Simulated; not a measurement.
Ir

Input file:

```
crystal:
  lattice:
    - [2.7190554922, 0.0, 0.0]
    - [-1.3595277461, 2.3547711306, 0.103021237]
    - [0.0, 0.1928470709, 4.4079330487]
  atoms:
    - { symbol: Ir, position: [0.6666666667, 0.3333333333, 0.75] }
    - { symbol: Ir, position: [0.3333333333, 0.6666666667, 0.25] }
basis:
  ecutwfc: 420
kpoints:
  mp_grid: { grid: [24, 24, 14] }
hamiltonian:
  xc: pbesol
scf:
  occupations: { method: gaussian, width: 0.15 }
output:
  forces: true
  stress: true
  eigenvalues: true
  write_density: true
  write_potential: true
  elf: true
  volumetric_format: npy
```

Launched as:

```sh
dft run input.yaml --threads 1 --pin off --max-ram 2560MiB --backend cpu --events-out ev --progress --plain --runs-dir out
```

Below, planes, directions and counts refer to the conventional cell (a = 4.71 Å, b = 2.72 Å, c = 4.41 Å, α = 90.00°, β = 95.01°, γ = 90.00°).

Space group C2/m; a structure from a database of computed crystals, not necessarily the ambient phase; changed on purpose from its base cell (strain +0.0875 x Voigt [0, 0, 0, 1, 0, 0], atoms carried along); computed pressure about 2 GPa in this cell; computed without spin polarisation.

Method: DFT PBEsol, scalar-relativistic, plane waves, PAW.

**Predict the valence pseudo-density and electron localisation function between the atoms.**

Ir–Ir (2.72 Å): ρ at the midpoint is about 0.45 e/Å³; the ELF is about 0.35 at the midpoint: no localised pair shows between them.

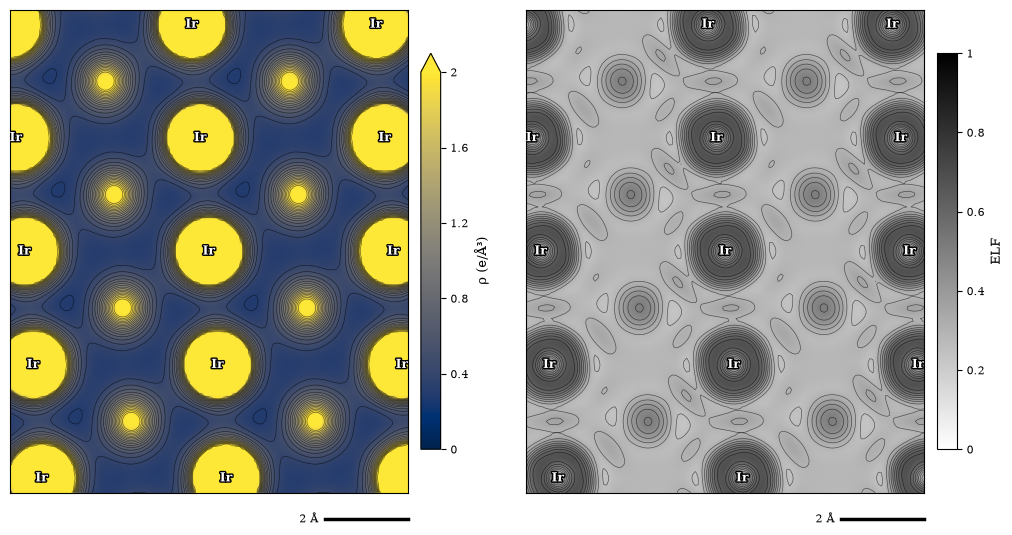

Computed valence pseudo-density and electron localisation function on the (110) plane of the conventional cell, in this order. Atoms just off the plane (Ir, 0.8 Å away) can leave unmarked features too.

The density is the valence pseudo-density of a PAW calculation; it isn't the true density close to the nuclei.

The PBEsol single point behind this (2 atoms in its input) took 55 s of wall time on one thread of Intel Xeon Platinum 8488C (Sapphire Rapids), with a peak memory of 1.1 GiB. The host was shared, and the program was a development build.
